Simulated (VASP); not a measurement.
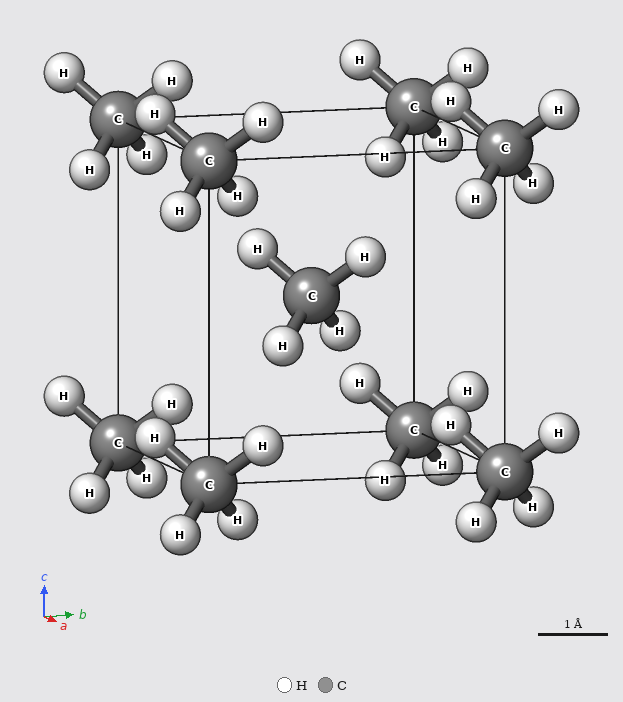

*The structure (ball-and-stick view of the cell 2 times as large as that of the calculation, set on its symmetry axes, seen slightly off an axis). An atom can appear more than once, as a periodic image.*

Near neighbours in the periodic cell (some may lie outside the picture): H has 1 C at 1.09 Å; C has 4 H at 1.09 Å.

## Band-structure calculation of CH4

- system: CH4 (5 atoms in the cell)
- method: DFT, r2SCAN, plane waves, PAW (VASP 6.6.1)

The structure derives from a Materials Project entry. The geometry comes from this level: r2scan-rvv10 (a point of a series of strains). It belongs to a series of runs on one base structure; here: uniaxial_z strain +5.6%.

## INCAR
```
ENCUT = 520.000000
SIGMA = 0.010000
EDIFF = 1.00e-07
ALGO = Normal
METAGGA = R2SCAN
PREC = Accurate
IBRION = -1
ISIF = 2
ISMEAR = 0
NBANDS = 12
NELM = 120
NSW = 0
LASPH = .TRUE.
LCHARG = .FALSE.
LWAVE = .FALSE.
LREAL = .FALSE.
```

## KPOINTS
```
KPOINTS created by Atomic Simulation Environment
0
Gamma
8 8 8
0 0 0
```

## KPOINTS_OPT
```
special points
4
Reciprocal
0.0000000000 0.0000000000 0.0000000000 1
0.5000000000 -0.5000000000 0.5000000000 1
0.0000000000 0.0000000000 0.5000000000 1
0.2500000000 0.2500000000 0.2500000000 1
```

## POSCAR
```
H  C
 1.0000000000000000
    -2.2526877391000002    2.2526877391000002    2.3788382525000000
     2.2526877391000002   -2.2526877391000002    2.3788382525000000
     2.2526877391000002    2.2526877391000002   -2.3788382525000000
 H   C
   4   1
Cartesian
  1.6237460463661471  1.6237460463661471 -1.7503504994044221
 -1.6237460463661471  1.6237460463661471  1.7503504994044219
  1.6237460463661471 -1.6237460463661471  1.7503504994044221
  0.6289416927338536  0.6289416927338536  0.6284877530955778
  0.0000000000000000  0.0000000000000000 -0.0000000000000000
```

Hardware: 1 CPU thread, shared host.

Command:
```bash
mpirun -np 1 vasp_std
```

## OSZICAR
```
N       E                     dE             d eps       ncg     rms          rms(c)
DAV:   1    -0.211973080559E+00   -0.21197E+00   -0.34405E+03  1416   0.558E+02
DAV:   2    -0.278269042129E+02   -0.27615E+02   -0.26829E+02  1708   0.101E+02
DAV:   3    -0.294049356902E+02   -0.15780E+01   -0.15756E+01  1788   0.228E+01
DAV:   4    -0.294180783866E+02   -0.13143E-01   -0.13141E-01  1640   0.257E+00
DAV:   5    -0.294181822732E+02   -0.10389E-03   -0.10389E-03  1912   0.216E-01    0.825E+00
DAV:   6    -0.252973553197E+02    0.41208E+01   -0.58444E+00  1584   0.105E+01    0.447E+00
DAV:   7    -0.250895882236E+02    0.20777E+00   -0.90116E-01  1608   0.512E+00    0.229E+00
DAV:   8    -0.250324236077E+02    0.57165E-01   -0.48696E-02  1656   0.141E+00    0.146E-01
DAV:   9    -0.250358965654E+02   -0.34730E-02   -0.26011E-03  1556   0.346E-01    0.102E-01
DAV:  10    -0.250375863332E+02   -0.16898E-02   -0.12932E-03  1492   0.257E-01    0.267E-02
DAV:  11    -0.250375927796E+02   -0.64464E-05   -0.59876E-05  1776   0.451E-02    0.109E-02
DAV:  12    -0.250375965455E+02   -0.37658E-05   -0.66695E-06  1540   0.185E-02    0.231E-03
DAV:  13    -0.250375966860E+02   -0.14059E-06   -0.21768E-07  1808   0.362E-03    0.509E-04
DAV:  14    -0.250375967427E+02   -0.56686E-07   -0.43395E-09  1200   0.555E-04
   1 F= -.25037597E+02 E0= -.25037597E+02  d E =-.967124E-14
       N       E                     dE             ncg
DAV:   1     0.749288787159E+03   -0.11247E+04       96
DAV:   2     0.648771058553E+03   -0.10052E+03      116
DAV:   3     0.642420630730E+03   -0.63504E+01      120
DAV:   4     0.642372538998E+03   -0.48092E-01      116
DAV:   5     0.642372186443E+03   -0.35256E-03      116
DAV:   6     0.642372183492E+03   -0.29514E-05      116
DAV:   7     0.642372183470E+03   -0.21451E-07      128
```

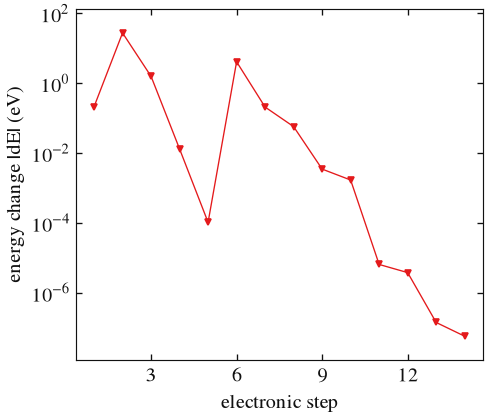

*Convergence of the self-consistent field: energy change |dE| against the electronic step.*

It takes 14 electronic steps. The density is held fixed in the first few steps, and dE rises again when its update begins.

## Parts of OUTCAR
```
k-points           NKPTS =     59   k-points in BZ     NKDIM =     59   number of bands    NBANDS=     12

   NELECT =       8.0000    total number of electrons

   dimension x,y,z NGX =    30 NGY =   30 NGZ =   30
   dimension x,y,z NGXF=    60 NGYF=   60 NGZF=   60

  energy-cutoff  :      520.00
  volume of cell :       48.29
      direct lattice vectors                 reciprocal lattice vectors
    -2.252687739  2.252687739  2.378838253     0.000000000  0.221957083  0.210186632
     2.252687739 -2.252687739  2.378838253     0.221957083  0.000000000  0.210186632
     2.252687739  2.252687739 -2.378838253     0.221957083  0.221957083  0.000000000

 k-points in reciprocal lattice and weights: KPOINTS created by Atomic Simulation Env
   0.00000000  0.00000000  0.00000000       0.002
   0.12500000  0.00000000 -0.00000000       0.016
   0.25000000  0.00000000 -0.00000000       0.016
   0.37500000  0.00000000  0.00000000       0.016
   0.50000000  0.00000000 -0.00000000       0.008
   0.12500000  0.12500000 -0.00000000       0.016
   0.25000000  0.12500000 -0.00000000       0.031
   0.37500000  0.12500000  0.00000000       0.031
   0.50000000  0.12500000 -0.00000000       0.031
  -0.37500000  0.12500000  0.00000000       0.031
  -0.25000000  0.12500000  0.00000000       0.031
  -0.12500000  0.12500000  0.00000000       0.008
   0.25000000  0.25000000 -0.00000000       0.016
   0.37500000  0.25000000 -0.00000000       0.031
   0.50000000  0.25000000 -0.00000000       0.031
  -0.37500000  0.25000000  0.00000000       0.031
  -0.25000000  0.25000000  0.00000000       0.008
   0.37500000  0.37500000  0.00000000       0.016
   0.50000000  0.37500000  0.00000000       0.031
  -0.37500000  0.37500000  0.00000000       0.008
   0.50000000  0.50000000 -0.00000000       0.004
   0.12500000  0.12500000  0.12500000       0.016
   0.25000000  0.12500000  0.12500000       0.031
   0.37500000  0.12500000  0.12500000       0.016
  -0.12500000  0.12500000  0.12500000       0.008
   0.25000000  0.25000000  0.12500000       0.016
   0.37500000  0.25000000  0.12500000       0.031
   0.50000000  0.25000000  0.12500000       0.016
  -0.25000000  0.25000000  0.12500000       0.016
  -0.12500000  0.25000000  0.12500000       0.016
   0.37500000  0.37500000  0.12500000       0.008
  -0.37500000  0.37500000  0.12500000       0.016
  -0.25000000  0.37500000  0.12500000       0.031
  -0.12500000  0.37500000  0.12500000       0.016
   0.50000000  0.50000000  0.12500000       0.008
  -0.37500000  0.50000000  0.12500000       0.031
  -0.25000000  0.50000000  0.12500000       0.031
  -0.12500000  0.50000000  0.12500000       0.016
  -0.37500000 -0.37500000  0.12500000       0.016
  -0.25000000 -0.37500000  0.12500000       0.031
  -0.12500000 -0.37500000  0.12500000       0.016
  -0.25000000 -0.25000000  0.12500000       0.016
  -0.12500000 -0.25000000  0.12500000       0.016
  -0.12500000 -0.12500000  0.12500000       0.004
   0.25000000  0.25000000  0.25000000       0.004
  -0.25000000  0.25000000  0.25000000       0.008
  -0.37500000  0.37500000  0.25000000       0.016
  -0.25000000  0.37500000  0.25000000       0.016
   0.50000000  0.50000000  0.25000000       0.008
  -0.37500000  0.50000000  0.25000000       0.031
  -0.25000000  0.50000000  0.25000000       0.016
  -0.37500000 -0.37500000  0.25000000       0.016
  -0.25000000 -0.37500000  0.25000000       0.016
  -0.25000000 -0.25000000  0.25000000       0.004
  -0.37500000  0.37500000  0.37500000       0.008
   0.50000000  0.50000000  0.37500000       0.008
  -0.37500000  0.50000000  0.37500000       0.016
  -0.37500000 -0.37500000  0.37500000       0.004
   0.50000000  0.50000000  0.50000000       0.002

 E-fermi :  -6.5842

 k-point     1 :       0.0000    0.0000    0.0000
  band No.  band energies     occupation
      1     -15.8244      2.00000
      2      -6.6630      2.00000
      3      -6.6630      2.00000
      4      -6.6299      2.00000
      5       1.8272      0.00000
      6       6.6285      0.00000
      7       6.6285      0.00000
      8       6.9971      0.00000
      9      11.3083      0.00000
     10      12.0516      0.00000
     11      12.0722      0.00000
     12      12.5336      0.00000

 k-point     2 :       0.1250    0.0000   -0.0000
  band No.  band energies     occupation
      1     -15.7681      2.00000
      2      -6.8603      2.00000
      3      -6.7272      2.00000
      4      -6.6466      2.00000
      5       2.1500      0.00000
      6       6.4980      0.00000
      7       6.5091      0.00000
      8       7.2229      0.00000
      9      10.1866      0.00000
     10      11.1306      0.00000
     11      13.2206      0.00000
     12      13.5220      0.00000

 k-point     3 :       0.2500    0.0000   -0.0000
  band No.  band energies     occupation
      1     -15.6258      2.00000
      2      -7.3428      2.00000
      3      -6.8746      2.00000
      4      -6.6545      2.00000
      5       2.9053      0.00000
      6       5.9846      0.00000
      7       6.1232      0.00000
      8       8.2580      0.00000
      9       9.8523      0.00000
     10      10.6959      0.00000
     11      14.1242      0.00000
     12      14.9322      0.00000

 k-point     4 :       0.3750    0.0000    0.0000
  band No.  band energies     occupation
      1     -15.4734      2.00000
      2      -7.7989      2.00000
      3      -7.0143      2.00000
      4      -6.6621      2.00000
      5       3.5609      0.00000
      6       5.5600      0.00000
      7       5.8970      0.00000
      8       9.7719      0.00000
      9      10.2386      0.00000
     10      10.7639      0.00000
     11      12.5081      0.00000
     12      13.9856      0.00000

 k-point     5 :       0.5000    0.0000   -0.0000
  band No.  band energies     occupation
      1     -15.4067      2.00000
      2      -7.9827      2.00000
      3      -7.0701      2.00000
      4      -6.6652      2.00000
      5       3.7463      0.00000
      6       5.4049      0.00000
      7       5.9655      0.00000
      8      10.4448      0.00000
      9      10.9051      0.00000
     10      11.1668      0.00000
     11      11.4642      0.00000
     12      13.3128      0.00000

 [... the levels of 53 k-points are left out ...]

 k-point    59 :       0.5000    0.5000    0.5000
  band No.  band energies     occupation
      1     -15.1159      2.00000
      2      -7.6784      2.00000
      3      -7.5416      2.00000
      4      -7.5416      2.00000
      5       4.6392      0.00000
      6       4.9569      0.00000
      7       8.6541      0.00000
      8       9.1068      0.00000
      9       9.1068      0.00000
     10      11.9311      0.00000
     11      11.9971      0.00000
     12      12.3137      0.00000

  Total        0.0097841      0.0097841      0.0243837      0.0000000     -0.0000000      0.0000000
  in kB        0.3246419      0.3246419      0.8090642      0.0000000     -0.0000000      0.0000000
  external PRESSURE =       0.4861160 kB  Pullay stress =       0.0000000 kB

 POSITION                                       TOTAL-FORCE (eV/Angst)
 -----------------------------------------------------------------------------------
      1.62375      1.62375      3.00733        -0.014349     -0.014349      0.014092
     -1.62375      1.62375      1.75035         0.014349     -0.014349     -0.014092
      1.62375     -1.62375      1.75035        -0.014349      0.014349     -0.014092
      0.62894      0.62894      0.62849         0.014349      0.014349      0.014092
      0.00000      0.00000      0.00000         0.000000     -0.000000     -0.000000
 -----------------------------------------------------------------------------------
    total drift:                               -0.000000     -0.000000     -0.000001

  FREE ENERGIE OF THE ION-ELECTRON SYSTEM (eV)
  ---------------------------------------------------
  free  energy   TOTEN  =       -25.0375967427 eV

  energy  without entropy=      -25.0375967427  energy(sigma->0) =      -25.03759674
```

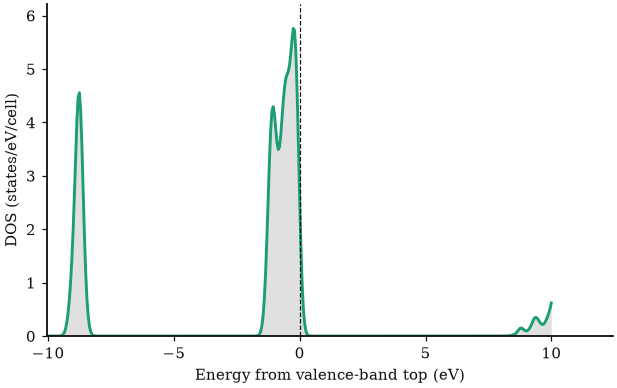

*Density of states (the curve is built from the levels of the k mesh with Gaussians 0.3 eV wide, which also blur the band edges), with energies from the valence-band top.*

There is a gap of 8.46 eV on the k-point mesh. Small ripples come from the finite k-point mesh.

## Key numbers

- outcome: converged
- space group (tolerance 0.01 Å): I-42m (121)
- electrons treated: 8
- free energy: −25.0376 eV
- Fermi energy: −6.584 eV
- band gap: 8.46 eV
- pressure: 0.05 GPa
- largest force (length of the vector): 0.025 eV/Å
- wall time: 88 s
- peak memory: 0.18 GiB

Hardware used: one MPI rank of Intel Xeon Platinum 8488C. The machine was shared with other jobs.
